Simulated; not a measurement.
# Run report: TaCu₃Te₄, geometry relaxation (part 1 of 2)

- system: TaCu₃Te₄ (P-43m, 8 atoms in the cell)
- method: DFT, r2SCAN+rVV10, plane waves, PAW, no spin polarisation

The structure derives from a Materials Project entry. The geometry comes from this level: PBEsol.

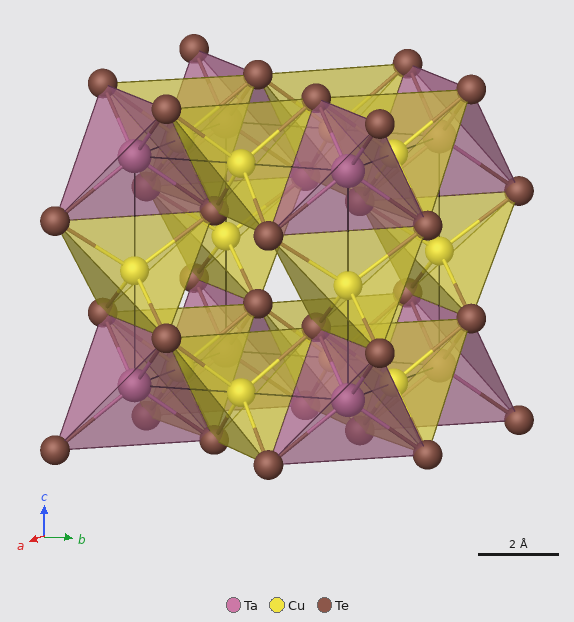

*The input geometry (polyhedral view of the cell of the calculation, seen slightly off an axis; polyhedra are completed across the faces of the cell).*

**Summary**

```json
{"quantity": "outcome", "value": "converged"}
{"quantity": "space group (tolerance 0.01 Å)", "value": "P-43m (215)"}
{"quantity": "electrons treated", "value": "134"}
{"quantity": "free energy", "value": "−57805.7594 eV"}
{"quantity": "Fermi energy", "value": "10.076 eV"}
{"quantity": "gap on the k-point mesh", "value": "1.25 eV"}
{"quantity": "pressure", "value": "0.01 GPa"}
{"quantity": "final volume", "value": "205.42 Å³"}
{"quantity": "largest force (length of the vector) at the end", "value": "under 0.001 eV/Å"}
{"quantity": "final cell", "value": "a = 5.900 Å, b = 5.900 Å, c = 5.900 Å, α = 90.00°, β = 90.00°, γ = 90.00°"}
{"quantity": "hardware", "value": "4 threads of Arm Neoverse V2, 112 GiB of memory available, shared host"}
{"quantity": "wall time", "value": "55 s (CPU time 3.5 min)"}
{"quantity": "peak memory", "value": "1.3 GiB"}
```

**Remarks**

Spin–orbit coupling is left out, which matters for Ta.

**The input**
```yaml
crystal:
  lattice:
    - [5.8585022598, 0.0, 0.0]
    - [0.0, 5.8585022598, 0.0]
    - [0.0, 0.0, 5.8585022598]
  atoms:
    - { symbol: Ta, position: [0.0, 0.0, 0.0] }
    - { symbol: Cu, position: [0.0, 0.5, 0.0] }
    - { symbol: Cu, position: [0.5, 0.0, 0.0] }
    - { symbol: Cu, position: [0.0, 0.0, 0.5] }
    - { symbol: Te, position: [0.2609845133, 0.7390154867, 0.7390154867] }
    - { symbol: Te, position: [0.2609845133, 0.2609845133, 0.2609845133] }
    - { symbol: Te, position: [0.7390154867, 0.2609845133, 0.7390154867] }
    - { symbol: Te, position: [0.7390154867, 0.7390154867, 0.2609845133] }
kpoints:
  mp_grid: { grid: [4, 4, 4] }
hamiltonian:
  xc: r2scan
  dispersion: rvv10
scf:
  occupations: { method: fermi_dirac, width: 0.03 }
relax:
  f_tol: 0.01
  cell: {}
  max_steps: 120
output:
  write_density: true
  write_potential: true
  elf: true
  volumetric_format: npy
```

Run as:
```bash
dft run input.yaml --threads 4 --pin off --max-ram 4608MiB --backend cpu --events-out ev --progress --plain --runs-dir out
```

**Output**
```
Engine: dft, aarch64-unknown-linux-gnu
Pseudopotentials: kind: paw
Pseudopotential: Ta, paw, valence charge 13, recommended cutoff 500 eV (meta_gga), Ta.paw
Pseudopotential: Cu, paw, valence charge 19, recommended cutoff 500 eV (meta_gga), Cu.paw
Pseudopotential: Te, paw, valence charge 16, recommended cutoff 500 eV (meta_gga), Te.paw
Functional definition: r2SCAN+rVV10
  parameter k0 = 0.174
  parameter k1 = 0.065
  parameter a1 = 4.9479
  exchange = r2scan_x(k0 = k0, k1 = k1, a1 = a1)
  correlation = r2scan_c + rvv10(11.95, 0.0093)
Crystal: 8 atoms, lattice volume = 201.076 Å³
Basis set: ecut = 500 eV, 5137 PW (Γ), exchange–correlation on 192×192×192 points (64 copies of the dense FFT grid, shifted against one another)
Bands: 81, of which v1, the nominal top of the filled ones, is band 67 counted from 1 (66 counted from 0)
Symmetry: 24 space group operations
Space group: P-43m (ITA 215), of the structure as read, at distance tolerance 5.9e-5 Å
k-points: 10 of 64 (time reversal used)
Non-local potential: Ta, projectors of the file, l = 0: 3, l = 1: 2, l = 2: 2, l = 3: 1
Non-local potential: Cu, projectors of the file, l = 0: 3, l = 1: 2, l = 2: 3, l = 3: 1
Non-local potential: Te, projectors of the file, l = 0: 2, l = 1: 2, l = 2: 2, l = 3: 2
PAW form: soft (Blöchl's): semilocal exchange-correlation on the pseudo side does not see the compensation charge
rVV10 density: all electrons in the spheres
PAW frozen core: Ta, regenerated for the run's functional (the file was generated under x = pbe(κ = 0.804, μ = 0.2195149727645171), c = pbe(β = 0.06672455060314922))
PAW frozen core: Cu, regenerated for the run's functional (the file was generated under x = pbe(κ = 0.804, μ = 0.2195149727645171), c = pbe(β = 0.06672455060314922))
PAW frozen core: Te, regenerated for the run's functional (the file was generated under x = pbe(κ = 0.804, μ = 0.2195149727645171), c = pbe(β = 0.06672455060314922))
PAW one-centre angular grid: Ta, 590 points (default); XC on 160 Gauss nodes
PAW one-centre angular grid: Cu, 590 points (default); XC on 160 Gauss nodes
PAW one-centre angular grid: Te, 590 points (default); XC on 160 Gauss nodes
Initial density: superposition of atomic densities (neutral atoms: chi_scale 0, normalization atom), corrected by the library's trained network
Initial wavefunctions: pseudopotential atomic-orbital guess
Functional: x = r2scan, c = r2scan + rvv10(b = 11.95, C = 0.0093); τ floored in thin density (d = 2e-4 eV/Å³)
SCF iter   1: F=—  HF=-57805.784031 eV  |F-HF|=—  |Δ(HF+E_count)|=         —  Δρ=2.11e-2  dr2=6.47e-1  dr2_τ=2.61e-2  ethr=1.77e-3  ⟨swp⟩=6.1  Hψ=3091  notcnv=0
preconditioner: auto → Resta (q_TF=auto, 2.550 Å⁻¹)  ε∞=6.7  [insulator: Δε(μ)=1.312 eV  Ē_g=8.601 eV  σ=0.030 eV  W_gap=1.00  n_scr=56 (ndim 8)  ℏωp=20.6 eV  f_vac=0.096  D(μ)=0.00/eV (n_scr^D=0)  ε∞_Penn≈6.7]
SCF iter   2: F=—  HF=-57805.852788 eV  |F-HF|=—  |Δ(HF+E_count)|=   6.88e-2  Δρ=1.83e-2  dr2=4.51e-1  dr2_τ=1.50e-2  ethr=4.83e-4  ⟨swp⟩=2.9  Hψ=1655  notcnv=0  defer=86
SCF iter   3: F=—  HF=-57805.749514 eV  |F-HF|=—  |Δ(HF+E_count)|=   1.03e-1  Δρ=4.31e-3  dr2=2.96e-2  dr2_τ=3.52e-4  ethr=3.37e-4  ⟨swp⟩=2.0  Hψ=1034  notcnv=0  defer=86
SCF iter   4: F=—  HF=-57805.747287 eV  |F-HF|=—  |Δ(HF+E_count)|=   2.23e-3  Δρ=1.02e-3  dr2=1.89e-3  dr2_τ=6.22e-5  ethr=2.21e-5  ⟨swp⟩=2.4  Hψ=1261  notcnv=0  defer=82
SCF iter   5: F=—  HF=-57805.747608 eV  |F-HF|=—  |Δ(HF+E_count)|=   3.21e-4  Δρ=4.24e-4  dr2=5.12e-4  dr2_τ=2.34e-5  ethr=1.41e-6  ⟨swp⟩=2.0  Hψ=1011  notcnv=0  defer=82
SCF iter   6: F=—  HF=-57805.747642 eV  |F-HF|=—  |Δ(HF+E_count)|=   3.37e-5  Δρ=1.77e-4  dr2=8.85e-5  dr2_τ=1.70e-5  ethr=3.82e-7  ⟨swp⟩=2.0  Hψ=986  notcnv=0  defer=82
SCF iter   7: F=—  HF=-57805.747591 eV  |F-HF|=—  |Δ(HF+E_count)|=   5.13e-5  Δρ=9.73e-5  dr2=2.14e-5  dr2_τ=3.03e-7  ethr=6.61e-8  ⟨swp⟩=2.0  Hψ=1051  notcnv=0  defer=82
SCF iter   8: F=—  HF=-57805.747594 eV  |F-HF|=—  |Δ(HF+E_count)|=   3.34e-6  Δρ=3.51e-5  dr2=2.85e-6  dr2_τ=3.38e-8  ethr=1.60e-8  ⟨swp⟩=1.8  Hψ=905  notcnv=0  defer=82
SCF iter   9: F=—  HF=-57805.747594 eV  |F-HF|=—  |Δ(HF+E_count)|=   1.11e-7  Δρ=9.06e-6  dr2=1.21e-7  dr2_τ=1.08e-9  ethr=2.13e-9  ⟨swp⟩=2.0  Hψ=1029  notcnv=0  defer=82
SCF iter  10: F=-57805.747594 eV  HF=-57805.747594 eV  |F-HF|=5.82e-10  |Δ(HF+E_count)|=   4.56e-8  Δρ=1.19e-6  dr2=4.42e-9  dr2_τ=7.17e-11  ethr=7.46e-11  ⟨swp⟩=8.5  Hψ=4706  notcnv=0
SCF 1 converged in 10 iterations: F = -57805.747594 eV  dr2 = 4.42e-9
  greatest PAW one-centre occupation: 1.000 electrons in one spin orbital (limit 2), on the Cu atom at site 3 (counted from 0), in its partial waves of l = 0
relax step   1: F+E_penalty+E_count = -57805.74759404 eV  Δ(F+E_penalty+E_count) = +0.000e0 eV  max|allowed force component| = 1.343e-2 eV/Å  Δτ_max = 0.0000 Å  P = +0.936 GPa  Ω = 201.076 Å³  (10 SCF iters, dr2 threshold 1.00e-7 eV, accepted)
Crystal: 8 atoms, lattice volume = 208.127 Å³
Basis set: ecut = 500 eV, 5257 PW (Γ), exchange–correlation on 192×192×192 points (64 copies of the dense FFT grid, shifted against one another)
rVV10 density: all electrons in the spheres
Initial density: handed on by an earlier stage of this run
Initial wavefunctions: those handed on with the density
iter 1 solved again at ethr=1.15e-4 eV; its pass at ethr=3.10e-3 eV (dr2=1.53e-1 eV) is discarded
SCF iter   1: F=—  HF=-57805.636625 eV  |F-HF|=—  |Δ(HF+E_count)|=         —  Δρ=7.81e-3  dr2=1.55e-1  dr2_τ=1.04e-1  ethr=1.15e-4  ⟨swp⟩=3.0  Hψ=3489  notcnv=0
preconditioner: auto → Resta (q_TF=auto, 2.535 Å⁻¹)  ε∞=6.9  [insulator: Δε(μ)=1.338 eV  Ē_g=8.368 eV  σ=0.030 eV  W_gap=1.00  n_scr=56 (ndim 8)  ℏωp=20.3 eV  f_vac=0.118  D(μ)=0.00/eV (n_scr^D=0)  ε∞_Penn≈6.9]
SCF iter   2: F=—  HF=-57805.773103 eV  |F-HF|=—  |Δ(HF+E_count)|=   1.36e-1  Δρ=8.77e-3  dr2=1.18e-1  dr2_τ=5.23e-3  ethr=1.15e-4  ⟨swp⟩=3.4  Hψ=1727  notcnv=0
SCF iter   3: F=—  HF=-57805.752397 eV  |F-HF|=—  |Δ(HF+E_count)|=   2.07e-2  Δρ=1.49e-3  dr2=4.28e-3  dr2_τ=4.73e-5  ethr=8.79e-5  ⟨swp⟩=2.3  Hψ=1203  notcnv=0  defer=82
SCF iter   4: F=—  HF=-57805.752087 eV  |F-HF|=—  |Δ(HF+E_count)|=   3.10e-4  Δρ=6.46e-4  dr2=9.88e-4  dr2_τ=5.86e-5  ethr=3.20e-6  ⟨swp⟩=2.0  Hψ=1031  notcnv=0  defer=82
SCF iter   5: F=—  HF=-57805.752185 eV  |F-HF|=—  |Δ(HF+E_count)|=   9.75e-5  Δρ=3.02e-4  dr2=1.93e-4  dr2_τ=4.55e-6  ethr=7.38e-7  ⟨swp⟩=2.0  Hψ=1033  notcnv=0  defer=82
SCF iter   6: F=—  HF=-57805.752108 eV  |F-HF|=—  |Δ(HF+E_count)|=   7.64e-5  Δρ=9.31e-5  dr2=1.74e-5  dr2_τ=8.96e-7  ethr=1.44e-7  ⟨swp⟩=2.0  Hψ=998  notcnv=0  defer=82
SCF iter   7: F=—  HF=-57805.752109 eV  |F-HF|=—  |Δ(HF+E_count)|=   7.68e-7  Δρ=6.56e-5  dr2=6.19e-6  dr2_τ=2.36e-8  ethr=1.30e-8  ⟨swp⟩=2.0  Hψ=1375  notcnv=0  defer=82
SCF iter   8: F=-57805.752109 eV  HF=-57805.752109 eV  |F-HF|=5.00e-7  |Δ(HF+E_count)|=   3.99e-7  Δρ=1.24e-5  dr2=5.55e-7  dr2_τ=2.31e-8  ethr=5.97e-10  ⟨swp⟩=8.3  Hψ=5499  notcnv=0
SCF 2 converged in 8 iterations: F = -57805.752109 eV  dr2 = 5.55e-7
relax step   2: F+E_penalty+E_count = -57805.75210878 eV  Δ(F+E_penalty+E_count) = -4.515e-3 eV  max|allowed force component| = 5.819e-2 eV/Å  Δτ_max = 0.0352 Å  P = -0.208 GPa  Ω = 208.127 Å³  energy of the carried Pulay correction = -1.722e-3 eV  (8 SCF iters, dr2 threshold 8.00e-7 eV, accepted)
Crystal: 8 atoms, lattice volume = 205.612 Å³
Basis set: ecut = 500 eV, 5185 PW (Γ), exchange–correlation on 192×192×192 points (64 copies of the dense FFT grid, shifted against one another)
rVV10 density: all electrons in the spheres
iter 1 solved again at ethr=9.76e-6 eV; its pass at ethr=3.10e-3 eV (dr2=1.31e-2 eV) is discarded
SCF iter   1: F=—  HF=-57805.743852 eV  |F-HF|=—  |Δ(HF+E_count)|=         —  Δρ=2.47e-3  dr2=1.37e-2  dr2_τ=1.88e-2  ethr=9.76e-6  ⟨swp⟩=2.2  Hψ=3530  notcnv=0
preconditioner: auto → Resta (q_TF=auto, 2.540 Å⁻¹)  ε∞=7.0  [insulator: Δε(μ)=1.239 eV  Ē_g=8.349 eV  σ=0.030 eV  W_gap=1.00  n_scr=56 (ndim 8)  ℏωp=20.4 eV  f_vac=0.102  D(μ)=0.00/eV (n_scr^D=0)  ε∞_Penn≈7.0]
SCF iter   2: F=—  HF=-57805.759923 eV  |F-HF|=—  |Δ(HF+E_count)|=   1.61e-2  Δρ=2.63e-3  dr2=1.11e-2  dr2_τ=4.14e-4  ethr=9.76e-6  ⟨swp⟩=2.1  Hψ=1591  notcnv=0
SCF iter   3: F=—  HF=-57805.758039 eV  |F-HF|=—  |Δ(HF+E_count)|=   1.88e-3  Δρ=6.00e-4  dr2=6.85e-4  dr2_τ=6.57e-6  ethr=8.27e-6  ⟨swp⟩=2.0  Hψ=1143  notcnv=0
SCF iter   4: F=—  HF=-57805.758059 eV  |F-HF|=—  |Δ(HF+E_count)|=   1.94e-5  Δρ=2.64e-4  dr2=1.64e-4  dr2_τ=1.73e-5  ethr=5.11e-7  ⟨swp⟩=2.0  Hψ=1069  notcnv=0
SCF iter   5: F=—  HF=-57805.758026 eV  |F-HF|=—  |Δ(HF+E_count)|=   3.24e-5  Δρ=7.77e-5  dr2=1.75e-5  dr2_τ=6.66e-7  ethr=1.23e-7  ⟨swp⟩=2.0  Hψ=1077  notcnv=0
SCF iter   6: F=—  HF=-57805.758028 eV  |F-HF|=—  |Δ(HF+E_count)|=   2.17e-6  Δρ=6.48e-5  dr2=7.23e-6  dr2_τ=7.50e-8  ethr=1.31e-8  ⟨swp⟩=2.0  Hψ=1080  notcnv=0
SCF iter   7: F=—  HF=-57805.758028 eV  |F-HF|=—  |Δ(HF+E_count)|=   1.98e-7  Δρ=2.12e-5  dr2=7.22e-7  dr2_τ=3.33e-9  ethr=5.39e-9  ⟨swp⟩=2.0  Hψ=1041  notcnv=0
SCF iter   8: F=—  HF=-57805.758028 eV  |F-HF|=—  |Δ(HF+E_count)|=   1.15e-7  Δρ=1.05e-5  dr2=2.28e-7  dr2_τ=3.17e-9  ethr=1.58e-10  ⟨swp⟩=8.5  Hψ=5020  notcnv=0
SCF iter   9: F=-57805.758028 eV  HF=-57805.758028 eV  |F-HF|=1.16e-8  |Δ(HF+E_count)|=   2.92e-8  Δρ=1.77e-6  dr2=1.84e-8  dr2_τ=1.39e-10  ethr=1.58e-10  ⟨swp⟩=8.5  Hψ=4693  notcnv=0
SCF 3 converged in 9 iterations: F = -57805.758028 eV  dr2 = 1.84e-8
  greatest PAW one-centre occupation: 1.000 electrons in one spin orbital (limit 2), on the Cu atom at site 2 (counted from 0), in its partial waves of l = 0
relax step   3: F+E_penalty+E_count = -57805.75802833 eV  Δ(F+E_penalty+E_count) = -5.920e-3 eV  max|allowed force component| = 1.578e-2 eV/Å  Δτ_max = 0.0189 Å  P = -0.109 GPa  Ω = 205.612 Å³  energy of the carried Pulay correction = -1.115e-3 eV  (9 SCF iters, dr2 threshold 2.12e-7 eV, accepted)
Crystal: 8 atoms, lattice volume = 205.420 Å³
rVV10 density: all electrons in the spheres
iter 1 solved again at ethr=2.83e-7 eV; its pass at ethr=3.10e-3 eV (dr2=3.79e-4 eV) is discarded
SCF iter   1: F=—  HF=-57805.758171 eV  |F-HF|=—  |Δ(HF+E_count)|=         —  Δρ=3.27e-4  dr2=3.86e-4  dr2_τ=1.05e-4  ethr=2.83e-7  ⟨swp⟩=2.0  Hψ=2364  notcnv=0
preconditioner: auto → Resta (q_TF=auto, 2.541 Å⁻¹)  ε∞=7.0  [insulator: Δε(μ)=1.247 eV  Ē_g=8.362 eV  σ=0.030 eV  W_gap=1.00  n_scr=56 (ndim 8)  ℏωp=20.4 eV  f_vac=0.104  D(μ)=0.00/eV (n_scr^D=0)  ε∞_Penn≈7.0]
SCF iter   2: F=—  HF=-57805.758254 eV  |F-HF|=—  |Δ(HF+E_count)|=   8.28e-5  Δρ=3.50e-4  dr2=1.85e-4  dr2_τ=1.63e-5  ethr=2.83e-7  ⟨swp⟩=2.0  Hψ=1054  notcnv=0
SCF iter   3: F=—  HF=-57805.758225 eV  |F-HF|=—  |Δ(HF+E_count)|=   2.92e-5  Δρ=5.67e-5  dr2=7.22e-6  dr2_τ=2.32e-7  ethr=1.38e-7  ⟨swp⟩=2.0  Hψ=1043  notcnv=0
SCF iter   4: F=—  HF=-57805.758190 eV  |F-HF|=—  |Δ(HF+E_count)|=   3.48e-5  Δρ=2.26e-5  dr2=1.22e-6  dr2_τ=1.89e-8  ethr=5.39e-9  ⟨swp⟩=2.1  Hψ=1008  notcnv=0
SCF iter   5: F=—  HF=-57805.758190 eV  |F-HF|=—  |Δ(HF+E_count)|=   1.58e-7  Δρ=1.23e-5  dr2=3.88e-7  dr2_τ=9.74e-9  ethr=9.08e-10  ⟨swp⟩=2.0  Hψ=1150  notcnv=0
SCF iter   6: F=-57805.758190 eV  HF=-57805.758190 eV  |F-HF|=3.32e-9  |Δ(HF+E_count)|=   5.17e-8  Δρ=1.55e-6  dr2=1.09e-8  dr2_τ=4.93e-10  ethr=2.20e-11  ⟨swp⟩=7.5  Hψ=5338  notcnv=0
SCF 4 converged in 6 iterations: F = -57805.758190 eV  dr2 = 1.09e-8
relax step   4: F+E_penalty+E_count = -57805.75819033 eV  Δ(F+E_penalty+E_count) = -1.620e-4 eV  max|allowed force component| = 1.886e-4 eV/Å  Δτ_max = 0.0010 Å  P = +0.004 GPa  Ω = 205.420 Å³  energy of the carried Pulay correction = -1.068e-3 eV  (6 SCF iters, dr2 threshold 2.95e-8 eV, accepted)
Basis set: ecut = 500 eV, 5185 PW (Γ), exchange–correlation on 200×200×200 points (64 copies of the dense FFT grid, shifted against one another)
rVV10 density: all electrons in the spheres
Initial wavefunctions: pseudopotential atomic-orbital guess (no wavefunctions were taken with the density)
iter 1 solved again at ethr=3.41e-7 eV; its pass at ethr=3.10e-3 eV (dr2=4.57e-4 eV) is discarded
SCF iter   1: F=—  HF=-57805.759382 eV  |F-HF|=—  |Δ(HF+E_count)|=         —  Δρ=4.22e-5  dr2=5.30e-7  dr2_τ=1.42e-6  ethr=3.41e-7  ⟨swp⟩=3.6  Hψ=5169  notcnv=0
eigensolver tolerance schedule: the retry pair's looser diagonalisation over-reported the residual by 861.87 of it (diagonalisation noise at 0.10 of the residual, at the tolerance the schedule requests for it); recorded, not acted on — ethr = c·dr2/N_el stays at c = 1.0e-1
preconditioner: auto → Resta (q_TF=auto, 2.541 Å⁻¹)  ε∞=6.9  [insulator: Δε(μ)=1.251 eV  Ē_g=8.365 eV  σ=0.030 eV  W_gap=1.00  n_scr=56 (ndim 8)  ℏωp=20.4 eV  f_vac=0.103  D(μ)=0.00/eV (n_scr^D=0)  ε∞_Penn≈6.9]
SCF iter   2: F=—  HF=-57805.759362 eV  |F-HF|=—  |Δ(HF+E_count)|=   1.93e-5  Δρ=4.24e-5  dr2=1.93e-6  dr2_τ=2.90e-7  ethr=3.95e-10  ⟨swp⟩=2.6  Hψ=1517  notcnv=0
SCF iter   3: F=—  HF=-57805.759364 eV  |F-HF|=—  |Δ(HF+E_count)|=   1.75e-6  Δρ=3.08e-5  dr2=1.31e-6  dr2_τ=6.51e-8  ethr=3.95e-10  ⟨swp⟩=2.0  Hψ=1480  notcnv=0
SCF iter   4: F=—  HF=-57805.759364 eV  |F-HF|=—  |Δ(HF+E_count)|=   1.64e-7  Δρ=2.92e-6  dr2=9.80e-9  dr2_τ=4.68e-10  ethr=3.95e-10  ⟨swp⟩=2.0  Hψ=1450  notcnv=0
SCF iter   5: F=—  HF=-57805.759364 eV  |F-HF|=—  |Δ(HF+E_count)|=   1.04e-8  Δρ=1.73e-6  dr2=4.52e-9  dr2_τ=3.50e-10  ethr=7.31e-12  ⟨swp⟩=2.0  Hψ=1480  notcnv=0
SCF iter   6: F=—  HF=-57805.759364 eV  |F-HF|=—  |Δ(HF+E_count)|=   2.11e-9  Δρ=4.91e-7  dr2=4.87e-10  dr2_τ=5.08e-11  ethr=3.38e-12  ⟨swp⟩=2.0  Hψ=1049  notcnv=0
SCF iter   7: F=—  HF=-57805.759364 eV  |F-HF|=—  |Δ(HF+E_count)|=  1.31e-10  Δρ=1.73e-7  dr2=9.18e-11  dr2_τ=1.09e-11  ethr=1.00e-12  ⟨swp⟩=2.0  Hψ=986  notcnv=0
SCF iter   8: F=-57805.759364 eV  HF=-57805.759364 eV  |F-HF|=2.91e-11  |Δ(HF+E_count)|=  1.46e-11  Δρ=9.17e-8  dr2=2.00e-11  dr2_τ=6.94e-13  ethr=1.00e-12  ⟨swp⟩=6.1  Hψ=3639  notcnv=0
SCF 5 converged in 8 iterations: F = -57805.759364 eV  dr2 = 2.00e-11
relax step   5: F+E_penalty+E_count = -57805.75936393 eV  Δ(F+E_penalty+E_count) = -1.174e-3 eV  max|allowed force component| = 1.884e-4 eV/Å  Δτ_max = 0.0000 Å  P = +0.009 GPa  Ω = 205.420 Å³  stress off target by 9.04e-3 GPa  SCF on the basis re-selected at this cell (its energy is not comparable with the rows above)  (8 SCF iters)
```

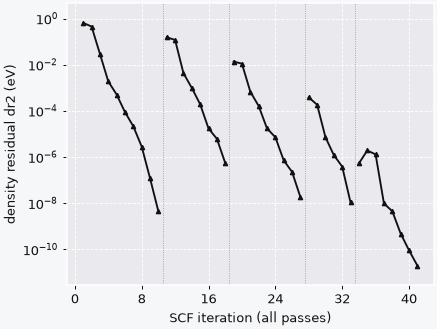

*Convergence of the self-consistent field: density residual dr2 against the SCF iteration. The dotted lines part the SCF passes of the relaxation: geometry steps, rejected trials and re-solves on a re-selected basis.*

The 5 passes take 6 to 10 iterations each, 41 in all.

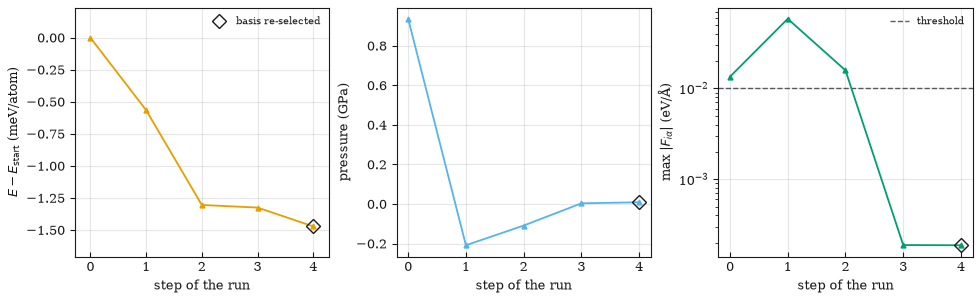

*Progress of the relaxation, step by step (the first geometry is step 0 here and step 1 in the log).*

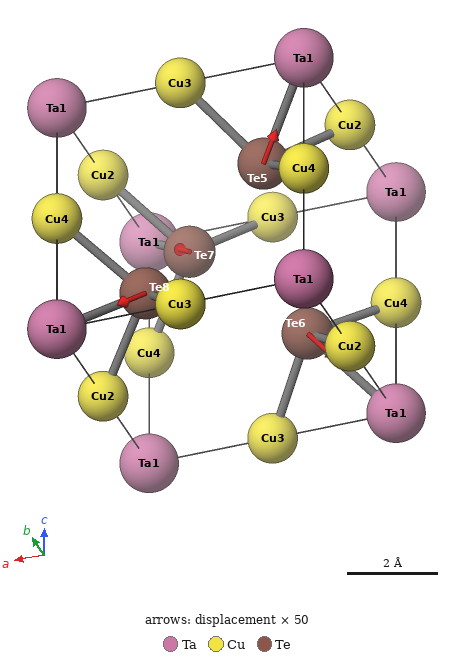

*The starting structure with the displacements (without the part carried along by the change of the cell) as red arrows, magnified 50 times (ball-and-stick view of the cell of the calculation, seen at an oblique angle).*

The largest moves relative to the cell, 0.017 Å, are those of Te5, Te6, Te7 and Te8. Cu and Ta stay in place. The volume changes by +2.2 %, with a = b = c 5.859 → 5.900 Å (+0.7 %). Among the contacts that change: Cu2–Te5 2.576 → 2.588 Å. The space group stays P-43m (No. 215). After 3 geometry steps the energy has fallen by 1.3 meV per atom. The largest force component goes from 0.013 to 0.00019 eV/Å. Pressure: 0.94 GPa at the start and 0.01 GPa at the end. A last SCF at the same geometry on a re-selected plane-wave basis shifts the energy by −0.1 meV per atom. (Atoms are counted from 1 in the order of the input.)

```
basis re-selected at this cell: Δ(F+E_penalty+E_count) = -1.174e-3 eV, ΔP = +0.005 GPa vs the last step (what re-selecting the basis moved, of the pressure what is left beyond the Pulay correction that the steps carried, after the strain that the cell walked since its last selection, with what the two solves' SCF thresholds leave and, on support functions, any second-order correction that the steps lacked; it is no measure of the basis error at this ecutwfc). The dense FFT grid was sized anew with the basis: this SCF ran on 50×50×50 points, the steps before it on 48×48×48, so part of this shift can come from that change (see relax.cell in the input reference). This SCF's stress stands 9.04e-3 GPa from its target on what of the cell is left free (relax.cell.stress_tol is 5.00e-2 GPa) and its largest allowed force component is 1.88e-4 eV/Å (relax.f_tol is 1.00e-2 eV/Å): within both
SCF converged after 8 iterations
Free energy (F): -57805.759364 eV
Harris-Foulkes:  -57805.759364 eV  (|F-HF|=2.91e-11)
Internal energy: -57805.759364 eV  (E = F + TS)
E sigma→0 (E₀):  -57805.759364 eV
Fermi energy:    10.076292 eV
```
